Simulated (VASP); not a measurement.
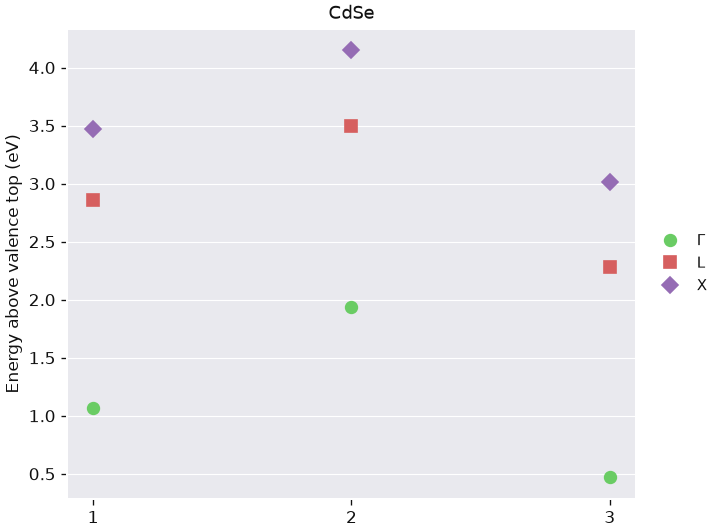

Lowest conduction level at each named k point, counted from the valence-band top at Γ, by several methods on one cell of zincblende CdSe, space group F-43m (No. 216), 2 atoms in the primitive cell; cubic a = 6.093 Å. All runs are without spin-orbit coupling and carry no moments.

### Which column is which method? They are TB-mBJ, r2SCAN and PBEsol.

1 is r2SCAN; 2 is TB-mBJ; 3 is PBEsol.

| method | program | Γ (eV) | L (eV) | X (eV) |
| --- | --- | --- | --- | --- |
| PBEsol | VASP | 0.47 | 2.28 | 3.01 |
| r2SCAN | VASP | 1.07 | 2.86 | 3.47 |
| TB-mBJ | VASP | 1.94 | 3.50 | 4.15 |

### Does TB-mBJ shift these levels rigidly from PBEsol?

The shifts are +1.47 eV at Γ, +1.22 eV at L and +1.14 eV at X: a spread of 0.33 eV on a mean of 1.28 eV, so one shift describes them only roughly.

Settings. PBEsol: VASP PAW PBE potentials, release 64 (Cd, Se), 10×10×10 k mesh, 520 eV cutoff, Gaussian smearing of 0.02 eV (VASP 6.6.1). r2SCAN: VASP PAW PBE potentials, release 64 (Cd, Se), 10×10×10 k mesh, 520 eV cutoff, Gaussian smearing of 0.02 eV (VASP 6.6.1). TB-mBJ: VASP PAW PBE potentials, release 64 (Cd, Se), 10×10×10 k mesh, 520 eV cutoff, Gaussian smearing of 0.02 eV (VASP 6.6.1).

The PAW data sets were made with another functional. Spin-orbit coupling is left out, which matters for Se. The usual form of CdSe is wurtzite, though both occur. The cell was derived from a database entry in an earlier step, so it needn't be the measured one. LDA, GGA and most meta-GGA functionals understate gaps. TB-mBJ: this is a model potential built to give gaps, with no total energy.

Wall time of the runs with 2 atoms in the input: PBEsol band structure, 95 s; TB-mBJ band structure, 3.9 min; r2SCAN band structure, 4.7 min. They ran on one MPI rank of Intel Xeon Platinum 8259CL (Skylake/Cascade Lake). Launch command: `mpirun -np 1 vasp_std > vasp.out`. This isn't a like-for-like benchmark. The hosts were shared with other jobs, which can slow a run.
